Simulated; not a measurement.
**Band-structure calculation of EuCr₂As₂ (part 2 of 2)**

Continued. System: EuCr₂As₂ (Immm, 10 atoms in the cell). Method: DFT PBE, scalar-relativistic, plane waves, PAW, spin-polarised; cutoff 420 eV, 10×10×4 k-mesh, Gaussian smearing of 0.05 eV, collinear spins. The structure derives from a Materials Project entry.

Geometry of the input (Å; fractional positions):
```
3.9616  0.0000  0.0000
0.0000  3.9589  0.0000
0.0000  0.0000  12.2056
Eu 0.0000  0.0000  0.0000
Cr 0.0000  0.5000  0.2495
Cr 0.5000  0.0000  0.2505
As 0.0000  0.0000  0.6279
As 0.0000  0.0000  0.3721
Eu 0.5000  0.5000  0.5000
Cr 0.5000  1.0000  0.7495
Cr 1.0000  0.5000  0.7505
As 0.5000  0.5000  1.1279
As 0.5000  0.5000  0.8721
```

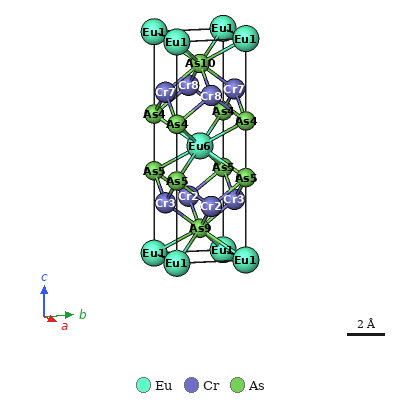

*The input geometry (ball-and-stick view of the cell of the calculation, seen slightly off an axis; atoms are numbered from 1 in the order of the input).*

## The program's output, continued
```
  k-point 0 ↑: bands = ["-58.8413", "-58.8413", "-56.2446", "-56.2446", "-30.2809", "-30.2809", "-30.1903", "-30.1903", "-30.1841", "-30.1841", "-27.6720", "-27.6720", "-27.6715", "-27.6694", "-27.6317", "-27.6317", "-27.6152", "-24.5719", "-21.7313", "-21.7296", "-21.7280", "-21.7265", "-21.7262", "-21.7256", "-21.7246", "-21.7223", "-21.7201", "-21.7171", "-21.7158", "-21.7138", "-21.6918", "-21.6913", "-21.6847", "-21.6839", "-21.6837", "-21.6834", "-21.6781", "-21.6778", "-6.3738", "-6.3375", "-6.3133", "-4.1529", "-4.0404", "-4.0221", "1.3469", "2.0509", "2.1351", "3.0683", "7.9126", "8.8985", "10.0655", "10.3668", "10.3839", "10.4149", "10.4268", "10.4402", "11.5202", "11.5476", "11.5555", "11.5590", "11.7178", "11.7207", "12.1336", "12.4457", "12.8969", "13.2994", "13.3059", "13.3154", "13.3600", "13.3924", "13.3979", "13.4921", "13.4938", "13.9931", "14.2256", "14.2919", "14.4295", "14.5043", "14.8885", "14.9062", "15.0885", "15.5402", "15.7507", "15.9916", "15.9979", "16.4159", "16.4200", "16.4333", "16.4724", "16.6320", "17.4347", "17.4490", "17.5465", "17.9251", "17.9298", "17.9477", "18.0738", "18.1860", "18.2161", "18.2337", "18.3599", "18.4397", "18.7675", "19.0507", "19.1937", "19.3603", "19.4729", "19.5951", "19.8217", "20.1186", "20.1302", "20.1994", "21.6416", "22.1669", "22.3777", "22.3827", "22.3990", "24.0184", "24.0359", "24.4724", "25.5360", "25.9549", "25.9774", "26.0566", "26.2851", "26.3356", "26.8642", "27.4403", "27.4643", "27.7466", "27.7911", "28.1051"]
  k-point 1 ↑: bands = ["-58.8413", "-58.8413", "-56.2446", "-56.2446", "-30.2809", "-30.2809", "-30.1903", "-30.1903", "-30.1841", "-30.1841", "-27.6720", "-27.6720", "-27.6715", "-27.6694", "-27.6317", "-27.6317", "-27.6152", "-24.5719", "-21.7313", "-21.7296", "-21.7280", "-21.7265", "-21.7262", "-21.7260", "-21.7243", "-21.7224", "-21.7201", "-21.7171", "-21.7158", "-21.7138", "-21.6918", "-21.6913", "-21.6847", "-21.6839", "-21.6837", "-21.6834", "-21.6781", "-21.6778", "-6.3738", "-6.3375", "-6.3133", "-4.1529", "-4.0404", "-4.0221", "1.3993", "1.7891", "2.4269", "2.9786", "8.0389", "8.7305", "10.1201", "10.3728", "10.3729", "10.3918", "10.4087", "10.4317", "11.5217", "11.5439", "11.5545", "11.5626", "11.7182", "11.7204", "12.1621", "12.3738", "13.0347", "13.2938", "13.2993", "13.3074", "13.3239", "13.3924", "13.3996", "13.4943", "13.6091", "14.0661", "14.2213", "14.3027", "14.4198", "14.5041", "14.8186", "14.8557", "15.2492", "15.3781", "15.7789", "15.9923", "15.9971", "16.2871", "16.3090", "16.4626", "16.6002", "16.6068", "17.1064", "17.4494", "17.5803", "17.9068", "17.9201", "17.9301", "18.0942", "18.1885", "18.2193", "18.3515", "18.4388", "18.6075", "18.7737", "19.0414", "19.1819", "19.2644", "19.4696", "19.5283", "19.6584", "20.1643", "20.4651", "20.4760", "21.7037", "21.9077", "21.9111", "22.2596", "22.5664", "24.4709", "24.5857", "24.6023", "25.3818", "25.6102", "25.9364", "26.1451", "26.1785", "26.2098", "26.7774", "26.8222", "27.1850", "27.5893", "27.6901", "27.9556"]
  k-point 2 ↑: bands = ["-58.8413", "-58.8413", "-56.2446", "-56.2446", "-30.2809", "-30.2809", "-30.1903", "-30.1903", "-30.1841", "-30.1841", "-27.6720", "-27.6720", "-27.6715", "-27.6694", "-27.6317", "-27.6317", "-27.6152", "-24.5719", "-21.7312", "-21.7296", "-21.7279", "-21.7265", "-21.7262", "-21.7262", "-21.7241", "-21.7225", "-21.7201", "-21.7171", "-21.7158", "-21.7138", "-21.6917", "-21.6913", "-21.6847", "-21.6839", "-21.6837", "-21.6834", "-21.6781", "-21.6778", "-6.3738", "-6.3375", "-6.3133", "-4.1530", "-4.0404", "-4.0221", "1.5453", "1.5582", "2.7262", "2.7568", "8.3203", "8.4108", "10.2364", "10.2555", "10.3828", "10.3985", "10.4092", "10.4138", "11.5233", "11.5412", "11.5533", "11.5651", "11.7187", "11.7198", "12.2134", "12.2947", "13.1803", "13.2200", "13.2991", "13.3088", "13.3174", "13.3924", "13.4014", "13.4949", "13.7054", "14.2170", "14.2935", "14.3160", "14.4077", "14.5038", "14.7026", "14.8285", "14.9979", "15.5484", "15.7293", "15.9935", "15.9960", "16.2580", "16.3524", "16.5250", "16.5479", "16.6690", "16.7055", "17.4498", "17.6144", "17.8900", "17.8921", "17.9305", "18.1006", "18.1912", "18.2229", "18.4378", "18.4590", "18.7799", "18.8857", "19.0331", "19.0833", "19.1744", "19.3906", "19.5714", "19.5890", "20.1221", "21.0361", "21.0966", "21.1709", "21.2406", "21.8078", "22.1021", "23.5013", "23.6537", "25.3124", "25.4327", "25.4959", "25.5932", "25.6655", "25.7446", "25.8261", "25.9546", "26.8082", "26.8214", "27.0546", "27.0825", "27.5370", "27.6357"]
  k-point 107 ↓: bands = ["-58.8408", "-58.8408", "-56.2444", "-56.2444", "-30.2798", "-30.2798", "-30.1954", "-30.1953", "-30.1893", "-30.1893", "-27.6742", "-27.6741", "-27.6685", "-27.6685", "-27.6349", "-27.6338", "-27.5973", "-24.5470", "-21.7320", "-21.7306", "-21.7302", "-21.7276", "-21.7273", "-21.7258", "-21.7255", "-21.7242", "-21.7190", "-21.7186", "-21.7152", "-21.7146", "-21.6895", "-21.6891", "-21.6839", "-21.6833", "-21.6833", "-21.6825", "-21.6784", "-21.6782", "-6.5427", "-6.5137", "-6.2946", "-4.3061", "-4.2751", "-4.0247", "2.4865", "2.4981", "3.2473", "3.2729", "8.7264", "8.7312", "8.8460", "8.8520", "9.6761", "9.7349", "10.3454", "10.3851", "10.5050", "10.5480", "11.6339", "11.7378", "12.0598", "12.0633", "12.1139", "12.1726", "12.4605", "12.4775", "12.5424", "12.6808", "12.8417", "12.8494", "13.3229", "13.3329", "13.3818", "13.3876", "13.3899", "13.4306", "13.6597", "14.6235", "14.6471", "14.6708", "14.6766", "15.0531", "15.0654", "15.7347", "15.7465", "16.0918", "16.0935", "17.6151", "17.7144", "17.8003", "18.0219", "18.0357", "18.0608", "18.1199", "18.1393", "18.1707", "18.4519", "18.7265", "18.7415", "18.7828", "18.7955", "18.9009", "19.1859", "19.3735", "20.2101", "20.2783", "20.3183", "20.4201", "20.4215", "20.4522", "20.5777", "20.8779", "23.5015", "23.5933", "23.9783", "24.0606", "24.0812", "24.2948", "24.2948", "24.3493", "25.9840", "26.2306", "26.4451", "26.6656", "27.7555", "27.8220", "28.1982", "28.2051", "28.3458", "28.4696", "28.9690", "28.9864"]
--- Löwdin populations: 10 sites ---
  site symbol       q [e]    m [muB]
     0     Eu     16.9588     6.9875
     1     Cr     13.5993     2.7672
     2     Cr     13.5993    -2.7672
     3     As     15.2844     0.0443
     4     As     15.2844     0.0443
     5     Eu     16.9588    -6.9875
     6     Cr     13.5993    -2.7672
     7     Cr     13.5993     2.7672
     8     As     15.2844    -0.0443
     9     As     15.2844    -0.0443
  spilling = 0.003651 (of n_electrons = 150.000000)
--- Occupation matrices: 2 shells (Löwdin-built; ε = 2.00e-2, provisional) ---
  Eu0 f_4F: site group D2h (mmm)
  Eu0 f_4F up     Tr n = 6.7822  λ = 0.920 0.964 0.970 0.971 0.984 0.985 0.988  [xyz 1.00 Au(1.00) | 6× z3 0.17 B2u(0.33)]
  Eu0 f_4F dn     Tr n = 0.0387  λ = 0.003 0.003 0.004 0.004 0.006 0.007 0.012  [7× z3 0.14 B2u(0.29)]
  Eu5 f_4F: site group D2h (mmm)
  Eu5 f_4F up     Tr n = 0.0387  λ = 0.003 0.003 0.004 0.004 0.006 0.007 0.012  [7× z3 0.14 B2u(0.29)]
  Eu5 f_4F dn     Tr n = 6.7822  λ = 0.920 0.964 0.970 0.971 0.984 0.985 0.988  [xyz 1.00 Au(1.00) | 6× z3 0.17 B2u(0.33)]
  Tr n, λ and their labels are of the run-group-symmetrised matrices; stabiliser: 16 of 32 elements of G0×{1,Θ} (closed), max defect 8.0e-7 at τ = 4.2e-3
```

## File populations.tsv
```
# site	symbol	l	j	q_up	q_dn
# orbitals = lowdin
# n_electrons = 150.000000
# spilling = 0.003651
# projection_atom_Eu: [Kr 4d10] 4f7 5s2 5p6 5d0 6s2
0	Eu	0_5S	-	0.975991	0.979365
0	Eu	0_6S	-	0.215287	0.192189
0	Eu	1_5P	-	2.991100	2.985901
0	Eu	2_5D	-	1.008508	0.789495
0	Eu	3_4F	-	6.782246	0.038726
1	Cr	0_3S	-	0.993789	0.994352
1	Cr	0_4S	-	0.254091	0.221708
1	Cr	1_3P	-	2.995393	2.995548
1	Cr	2_3D	-	3.939964	1.204477
2	Cr	0_3S	-	0.994352	0.993789
2	Cr	0_4S	-	0.221708	0.254091
2	Cr	1_3P	-	2.995548	2.995393
2	Cr	2_3D	-	1.204477	3.939964
3	As	0_4S	-	0.777919	0.772496
3	As	1_4P	-	1.887777	1.848745
3	As	2_3D	-	4.998661	4.998782
4	As	0_4S	-	0.777919	0.772496
4	As	1_4P	-	1.887777	1.848745
4	As	2_3D	-	4.998661	4.998782
5	Eu	0_5S	-	0.979365	0.975991
5	Eu	0_6S	-	0.192189	0.215287
5	Eu	1_5P	-	2.985901	2.991100
5	Eu	2_5D	-	0.789493	1.008504
5	Eu	3_4F	-	0.038726	6.782247
6	Cr	0_3S	-	0.994352	0.993789
6	Cr	0_4S	-	0.221708	0.254091
6	Cr	1_3P	-	2.995548	2.995393
6	Cr	2_3D	-	1.204477	3.939964
7	Cr	0_3S	-	0.993789	0.994352
7	Cr	0_4S	-	0.254091	0.221708
7	Cr	1_3P	-	2.995393	2.995548
7	Cr	2_3D	-	3.939964	1.204477
8	As	0_4S	-	0.772496	0.777919
8	As	1_4P	-	1.848744	1.887776
8	As	2_3D	-	4.998782	4.998661
9	As	0_4S	-	0.772496	0.777919
9	As	1_4P	-	1.848744	1.887776
9	As	2_3D	-	4.998782	4.998661
```

## Summary

```json
{"quantity": "outcome", "value": "converged"}
{"quantity": "space group (tolerance 0.01 Å)", "value": "Immm (71)"}
{"quantity": "electrons treated", "value": "150"}
{"quantity": "free energy", "value": "−50473.8031 eV"}
{"quantity": "Fermi energy", "value": "13.724 eV"}
{"quantity": "gap on the k-point mesh", "value": "none (metallic)"}
{"quantity": "net moment of the cell", "value": "0.00 μB"}
{"quantity": "integrated absolute moment", "value": "25.28 μB"}
{"quantity": "pressure", "value": "−0.02 GPa"}
{"quantity": "largest force (length of the vector)", "value": "0.005 eV/Å"}
{"quantity": "hardware", "value": "4 threads of Arm Neoverse V2, 24 GiB of memory available, shared host"}
{"quantity": "wall time", "value": "5 min (CPU time 20 min)"}
{"quantity": "peak memory", "value": "6.7 GiB"}
```

## Remarks

Warnings of the run: no lower state was ruled out.
